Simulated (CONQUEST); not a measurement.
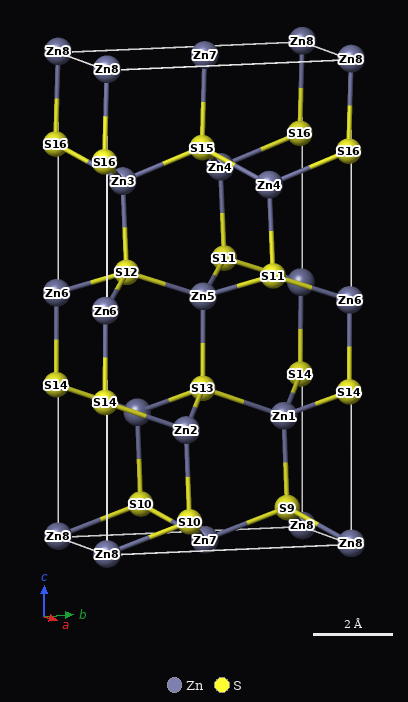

**Figure 1.** The structure as given in the input (ball-and-stick view of the cell of the calculation, seen slightly off an axis; atoms are numbered from 1 in the order of the input). Near neighbours in the crystal (not all of them lie inside the picture): Zn has 4 S at 2.19 to 2.44 Å; S has 4 Zn at 2.19 to 2.44 Å.

# Converge calculation, with input and output: ZnS

ZnS (P1, 16 atoms in the cell), computed with Kohn-Sham DFT of a periodic cell, LDA, PseudoDojo NC LDA, no spin polarisation (CONQUEST 1.3).

The structure derives from an entry of the Crystallography Open Database. It belongs to a series of runs on one base structure; here: multisite_range = 8.

## The program's output
```
Simulation cell dimensions:     7.2239 a0 x    12.5121 a0 x    23.6594 a0

      Atomic coordinates (a0)
         Atom         X         Y         Z  Species
            1    3.3852   10.3956    5.9079        1
            2    6.9971    4.1395    5.9079        1
            3    3.5116    2.0947   17.7265        1
            4    7.1235    8.3508   17.7265        1
            5    3.5663    6.2017   11.9333        1
            6    7.1782   12.4577   11.9333        1
            7    3.5672    6.2771    0.0512        1
            8    7.1791    0.0211    0.0512        1
            9    3.3470   10.5828    1.4161        2
           10    6.9589    4.3268    1.4161        2
           11    0.1258    8.4749   13.2932        2
           12    3.7377    2.2188   13.2932        2
           13    3.5944    6.1660    7.4526        2
           14    7.2063   12.4220    7.4526        2
           15    3.5806    6.1416   19.1996        2
           16    7.1925   12.3976   19.1996        2

         Monkhorst-Pack mesh:   3 x   2 x   1 gamma-centred
        This calculation includes non-local pseudopotentials,
         with a maximum core radius of      6.17873674

    Job title: ZnS
    Job to be run: static calculation

    Ground state search:
      Support functions represented with PAO basis
      Multi-site SFs used with local filter diagonalisation
      Non-spin-polarised electrons
      Solving for the K matrix using diagonalisation
      Using Fermi-Dirac smearing

    Integration grid size:     36 x   64 x  120

    Integration grid spacing:  0.201 a0 x 0.196 a0 x 0.197 a0

    Number of species:  2
    --------------------------------------------------------
    |   #  mass (au)  Charge (e)  SF Rad (a0)  NSF  Label  |
    --------------------------------------------------------
    |   1     65.390      20.000       14.179   10  Zn     |
    |   2     32.070       6.000       14.083    4  S      |
    --------------------------------------------------------

          PAOs are contracted to multi-site support functions
          SCF tolerance:                 0.00000100
          SCF iterations:               100

    LibXC version:  6. 2. 2
    Using the LDA functional Slater exchange
    Using the LDA functional Perdew & Wang

           radial cut-off to be used is taken to be max PAO cut-off radius for this species:    6.178737

           greatest ang. mom. for making density from PAOs:  2

           radial cut-off to be used is taken to be max PAO cut-off radius for this species:    6.083497

           greatest ang. mom. for making density from PAOs:  2
    Minimum blocs/proc is     4320. Maximum blocs/proc is     4320
    set_atom_dens: In set_atomic_density, electrons :     208.000000000000
 matrix_size & matrix_size_padH =          112         112
    Init_SFcoeff: Time for making initial multi-site SF coeffficients:         805.97546400 ms

    Screened ion int: energy:   -1507.416327749747 Ha

    new_SC_potl: Starting.  Tolerance:  0.10000E-05

    PulayMixSC: Starting Pulay mixing, A_up =  0.300 A_dn =  0.300
    PulayMixSC: Spin non-polarised calculation.
    PulayMixSC: with Kerker preconditioning, q0 =  0.300
    Init_SFcoeff: Time for making initial multi-site SF coeffficients:         774.67716800 ms
          Harris-Foulkes Energy            :     -1760.227144104719173 Ha
          (TS=0 as O(N) or entropic contribution is negligible)
          DFT Total Energy                 :     -1759.876217892270006 Ha
          Total number of electrons        :       208.000000000012477
    PulayMixSC: Pulay iteration     1 residual:              0.11021E-02
    Init_SFcoeff: Time for making initial multi-site SF coeffficients:         688.94583900 ms
          Harris-Foulkes Energy            :     -1760.173670539476461 Ha
          (TS=0 as O(N) or entropic contribution is negligible)
          DFT Total Energy                 :     -1759.946266176925292 Ha
          Total number of electrons        :       208.000044219777664
    PulayMixSC: Pulay iteration     2 residual:              0.87913E-03
    Init_SFcoeff: Time for making initial multi-site SF coeffficients:         732.05729900 ms
          Harris-Foulkes Energy            :     -1760.079299363722157 Ha
          (TS=0 as O(N) or entropic contribution is negligible)
          DFT Total Energy                 :     -1760.065612805478395 Ha
          Total number of electrons        :       208.000175724143077
    PulayMixSC: Pulay iteration     3 residual:              0.31467E-03
    Init_SFcoeff: Time for making initial multi-site SF coeffficients:         698.00260800 ms
          Harris-Foulkes Energy            :     -1760.072538720304692 Ha
          (TS=0 as O(N) or entropic contribution is negligible)
          DFT Total Energy                 :     -1760.071675870355193 Ha
          Total number of electrons        :       208.000167191200745
    PulayMixSC: Pulay iteration     4 residual:              0.12247E-03
    Init_SFcoeff: Time for making initial multi-site SF coeffficients:         725.97524800 ms
          Harris-Foulkes Energy            :     -1760.072199489362902 Ha
          (TS=0 as O(N) or entropic contribution is negligible)
          DFT Total Energy                 :     -1760.071707204677296 Ha
          Total number of electrons        :       208.000143493873935
    PulayMixSC: Pulay iteration     5 residual:              0.61602E-04
    Init_SFcoeff: Time for making initial multi-site SF coeffficients:         743.35242900 ms
          Harris-Foulkes Energy            :     -1760.071979449621267 Ha
          (TS=0 as O(N) or entropic contribution is negligible)
          DFT Total Energy                 :     -1760.071857245632600 Ha
          Total number of electrons        :       208.000157032325006
    PulayMixSC: Pulay iteration     6 residual:              0.24923E-04
    Init_SFcoeff: Time for making initial multi-site SF coeffficients:         702.25224600 ms
          Harris-Foulkes Energy            :     -1760.071955740315161 Ha
          (TS=0 as O(N) or entropic contribution is negligible)
          DFT Total Energy                 :     -1760.071861971407316 Ha
          Total number of electrons        :       208.000157335756938
    PulayMixSC: Pulay iteration     7 residual:              0.20778E-04
    Init_SFcoeff: Time for making initial multi-site SF coeffficients:         740.07919600 ms
          Harris-Foulkes Energy            :     -1760.071927386343305 Ha
          (TS=0 as O(N) or entropic contribution is negligible)
          DFT Total Energy                 :     -1760.071879496933434 Ha
          Total number of electrons        :       208.000153539241182
    PulayMixSC: Pulay iteration     8 residual:              0.94943E-05
    Init_SFcoeff: Time for making initial multi-site SF coeffficients:         714.93268900 ms
          Harris-Foulkes Energy            :     -1760.071932833533083 Ha
          (TS=0 as O(N) or entropic contribution is negligible)
          DFT Total Energy                 :     -1760.071893274456670 Ha
          Total number of electrons        :       208.000153823007395
    PulayMixSC: Pulay iteration     9 residual:              0.79165E-05
    Init_SFcoeff: Time for making initial multi-site SF coeffficients:         741.01480300 ms
          Harris-Foulkes Energy            :     -1760.071935677833608 Ha
          (TS=0 as O(N) or entropic contribution is negligible)
          DFT Total Energy                 :     -1760.071903050590208 Ha
          Total number of electrons        :       208.000154169280023
    PulayMixSC: Pulay iteration    10 residual:              0.65118E-05
    Init_SFcoeff: Time for making initial multi-site SF coeffficients:         772.35633600 ms
          Harris-Foulkes Energy            :     -1760.071925647818034 Ha
          (TS=0 as O(N) or entropic contribution is negligible)
          DFT Total Energy                 :     -1760.071907783285951 Ha
          Total number of electrons        :       208.000154148224794
    PulayMixSC: Pulay iteration    11 residual:              0.39898E-05
    Init_SFcoeff: Time for making initial multi-site SF coeffficients:         702.44184200 ms
          Harris-Foulkes Energy            :     -1760.071925331266357 Ha
          (TS=0 as O(N) or entropic contribution is negligible)
          DFT Total Energy                 :     -1760.071911394854851 Ha
          Total number of electrons        :       208.000153995897790
    PulayMixSC: Pulay iteration    12 residual:              0.33314E-05
    Init_SFcoeff: Time for making initial multi-site SF coeffficients:         737.09433200 ms
          Harris-Foulkes Energy            :     -1760.071925244379145 Ha
          (TS=0 as O(N) or entropic contribution is negligible)
          DFT Total Energy                 :     -1760.071913989955192 Ha
          Total number of electrons        :       208.000154049956450
    PulayMixSC: Pulay iteration    13 residual:              0.29437E-05
    Init_SFcoeff: Time for making initial multi-site SF coeffficients:         723.00440200 ms
          Harris-Foulkes Energy            :     -1760.071923849633549 Ha
          (TS=0 as O(N) or entropic contribution is negligible)
          DFT Total Energy                 :     -1760.071917726333140 Ha
          Total number of electrons        :       208.000154349699159
    PulayMixSC: Pulay iteration    14 residual:              0.21718E-05
    Init_SFcoeff: Time for making initial multi-site SF coeffficients:         703.69472200 ms
          Harris-Foulkes Energy            :     -1760.071921448913827 Ha
          (TS=0 as O(N) or entropic contribution is negligible)
          DFT Total Energy                 :     -1760.071919022865586 Ha
          Total number of electrons        :       208.000154142206469
    PulayMixSC: Pulay iteration    15 residual:              0.13730E-05
    Init_SFcoeff: Time for making initial multi-site SF coeffficients:         743.50482600 ms
          Harris-Foulkes Energy            :     -1760.071921794142327 Ha
          (TS=0 as O(N) or entropic contribution is negligible)
          DFT Total Energy                 :     -1760.071919954885743 Ha
          Total number of electrons        :       208.000154129196972
    PulayMixSC: Pulay iteration    16 residual:              0.11993E-05
    Init_SFcoeff: Time for making initial multi-site SF coeffficients:         835.48488700 ms
          Harris-Foulkes Energy            :     -1760.071924423675910 Ha
          (TS=0 as O(N) or entropic contribution is negligible)
          DFT Total Energy                 :     -1760.071923797865566 Ha
          Total number of electrons        :       208.000154203677795
    PulayMixSC: Pulay iteration    17 residual:              0.69359E-06
    PulayMixSC: Reached SCF tolerance of  0.69359E-06 after     17 iterations
      | Number of electrons      =       208.000154
      |* band energy as 2Tr[K.H] =      -285.730363758855106 Ha
      |  screened ion-ion energy =     -1507.416327749747325 Ha
      |  Ha correction           =        10.416618520239892 Ha
      |  XC correction           =        22.658179728878693 Ha
      |* Harris-Foulkes energy   =     -1760.071924423675910 Ha
      |* DFT total energy        =     -1760.071923797865566 Ha
      |  estimated accuracy      =        -0.000000625810344 Ha

    force: Forces on atoms (Ha/a0)
    force:  Atom   X              Y              Z
    force:     1   0.0126073623  -0.0055397955  -0.0014106611
    force:     2   0.0126073623  -0.0055397955  -0.0014106611
    force:     3   0.0040779954  -0.0072889960   0.0000277704
    force:     4   0.0040779954  -0.0072889960   0.0000277704
    force:     5   0.0079328010   0.0124988512  -0.0086352064
    force:     6   0.0079328010   0.0124988512  -0.0086352064
    force:     7  -0.0186591355   0.0114400648  -0.0102976640
    force:     8  -0.0186591355   0.0114400648  -0.0102976640
    force:     9   0.0210329877  -0.0138194211   0.0097298176
    force:    10   0.0210329877  -0.0138194211   0.0097298176
    force:    11  -0.0092528726  -0.0143684457   0.0056433252
    force:    12  -0.0092528726  -0.0143684457   0.0056433252
    force:    13  -0.0135599420   0.0075449158   0.0003790723
    force:    14  -0.0135599420   0.0075449158   0.0003790723
    force:    15  -0.0040313754   0.0095807814   0.0046444903
    force:    16  -0.0040313754   0.0095807814   0.0046444903

    force: Maximum force :        0.02103299(Ha/a0) on atom        10 in x direction
    force: Force Residual:        0.01789793 Ha/a0
    force: Total stress:          0.31450119     1.87144935     0.12488791 GPa
                             1.87029416     0.89692204     0.32245226
                             0.11798246     0.33509209     2.89105472
    force: Average pressure:     -1.36749265 GPa

    force: Finished force
    get_E_and_F: Change in energy during last step of electronic optimisation: -0.26295E-05

    BIBLIOGRAPHY: Please consider citing the following references in the conquest.bib file

    CONQUEST:         Bowler2002pt, Miyazaki2004, Nakata2020
    Basis:            Bowler2019, Nakata2014, Nakata2015
    DM:               Bowler:2006xr
    Pseudopotentials: Hamann2013, Bowler2019
    XC references from LibXC:
      P. A. M. Dirac.,  Math. Proc. Cambridge Philos. Soc. 26, 376 (1930)
```

## File coords.dat
```
    7.2238560566     0.0000000000     0.0000000000
    0.0000000000    12.5120857164     0.0000000000
    0.0000000000     0.0000000000    23.6593710803
16
  0.4686145000   0.8308425000   0.2497060000 1 T T T
  0.9686145000   0.3308425000   0.2497060000 1 T T T
  0.4861100000   0.1674180000   0.7492370000 1 T T T
  0.9861100000   0.6674180000   0.7492370000 1 T T T
  0.4936800000   0.4956530000   0.5043810000 1 T T T
  0.9936800000   0.9956530000   0.5043810000 1 T T T
  0.4938090000   0.5016840000   0.0021630000 1 T T T
  0.9938090000   0.0016840000   0.0021630000 1 T T T
  0.4633275000   0.8458075000   0.0598540000 2 T T T
  0.9633275000   0.3458075000   0.0598540000 2 T T T
  0.0174160000   0.6773360000   0.5618570000 2 T T T
  0.5174160000   0.1773360000   0.5618570000 2 T T T
  0.4975710000   0.4928040000   0.3149960000 2 T T T
  0.9975710000   0.9928040000   0.3149960000 2 T T T
  0.4956625000   0.4908495000   0.8114990000 2 T T T
  0.9956625000   0.9908495000   0.8114990000 2 T T T
```

This output came from the following input.

## Input
```
IO.Title ZnS
IO.Coordinates coords.dat
IO.FractionalAtomicCoords T
IO.Iprint 2
IO.Iprint_init 1
General.NumberOfSpecies 2
General.PseudopotentialType hamann
AtomMove.TypeOfRun static
AtomMove.FullStress T
Grid.GridCutoff 120
DM.SolutionMethod diagon
Diag.MPMesh T
Diag.GammaCentred T
Diag.MPMeshX 3
Diag.MPMeshY 2
Diag.MPMeshZ 1
Diag.kT 0.00183747
minE.SCTolerance 1e-6
Basis.MultisiteSF T
Multisite.LFD T
Multisite.Smear T
SC.MaxIters 100
IO.AtomChargeOutput T
SC.KerkerPreCondition T
SC.KerkerFactor 0.3
SC.LinearMixingFactor 0.3
%block ChemicalSpeciesLabel
1 65.390 Zn
2 32.070 S
%endblock
%block Zn
Atom.NumberOfSupports 10
Atom.MultisiteRange 8
Atom.LFDRange 8
%endblock
%block S
Atom.NumberOfSupports 4
Atom.MultisiteRange 8
Atom.LFDRange 8
%endblock
```

Launched with:
```bash
OMP_NUM_THREADS=1 Conquest
```

## Results in brief

| quantity | value |
| --- | --- |
| outcome | converged |
| space group (tolerance 0.01 Å) | P1 (1) |
| electrons treated | 208 |
| free energy | −47893.9970 eV |
| Fermi energy of the self-consistent step | −4.567 eV |
| gap on the k-point mesh | 2.06 eV |
| pressure | −1.37 GPa |
| largest force (length of the vector) | 1.387 eV/Å |
| hardware | 1 thread of AMD EPYC (Zen 3), 64 GiB of memory available, shared host |
| wall time | 2.2 min |
| peak memory | 1.6 GiB |

## Remarks

Settings chosen away from the usual ones: multisite_range = 8. The settings depart from the standard set-up of this series, which can bear on the numbers.
